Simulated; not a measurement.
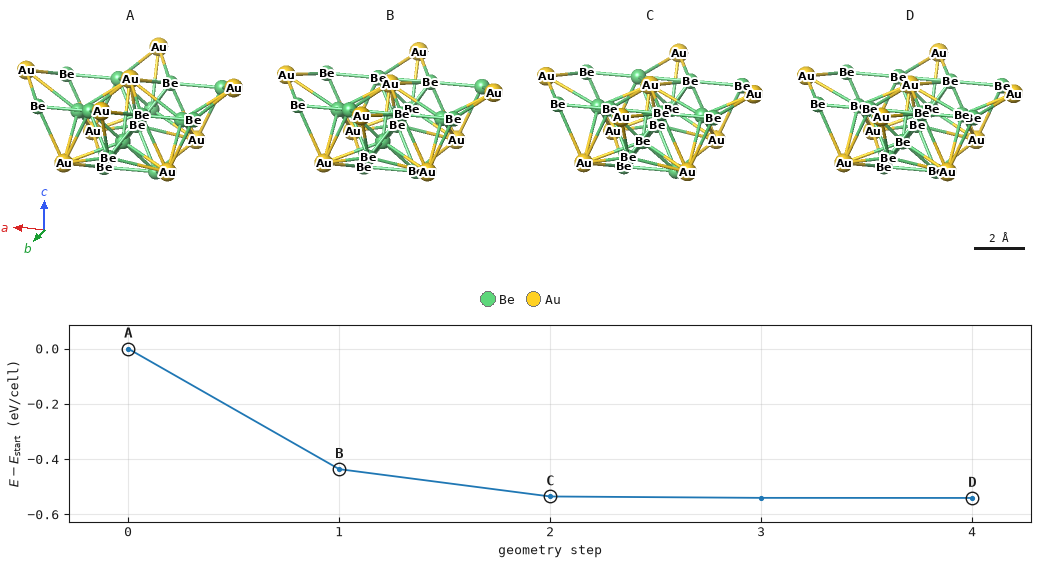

Frames of a relaxation of a slab of composition Be5Au (cut from the F-43m phase), marked on the history of the run. The picture is a ball-and-stick view of the atoms within 5.0 Å of the atom that moves most (axes of the 2 × 2 repeat of the cell, outlined in the plane, without the vacuum (origin shifted)), seen from a free direction.

The slab is the (1 0 0) face of Be5Au.

Computed with an electronic-structure code, DFT PBE, scalar-relativistic, plane waves, PAW. Set-up: plane-wave cutoff 420 eV; k-point mesh 8 × 8 × 1; occupations gaussian; smearing width 0.1 eV; no spin polarisation; dipole correction; atoms relaxed in a fixed cell; force threshold 0.02 eV/Å; at most 60 steps.

Question: Describe the path.

Answer: The largest move relative to the layer's centre is that of an Au atom, 0.24 Å along the normal (−c). By element the largest moves are Au 0.24 Å, Be 0.21 Å. The cell stays as it was. Near-neighbour distances that change, for instance: Au–Be 2.647 → 2.417 Å, Au–Be 2.535 → 2.331 Å, Au–Be 2.647 → 2.768 Å, Au–Be 2.535 → 2.457 Å. Bond angles that change, for instance: Au–Be–Au 109.5° → 126.9°, Au–Be–Au 109.5° → 102.7°, Au–Be–Au 109.5° → 106.2°. The energy falls by 0.540 eV per cell of the calculation in 4 geometry steps. Largest force component: 1.6 eV/Å at the start, 0.0082 eV/Å at the end. The run took 2.9 min on 4 threads of Arm Neoverse V2 (shared host), peak memory 1.6 GiB. From step 0 to 1: an Au atom moves most (0.20 Å), energy −0.436 eV per cell of the calculation. From step 1 to 2: a Be atom moves most (0.12 Å), energy −98.9 meV per cell of the calculation. From step 2 to 4: a Be atom moves most (0.03 Å), energy −5.3 meV per cell of the calculation.
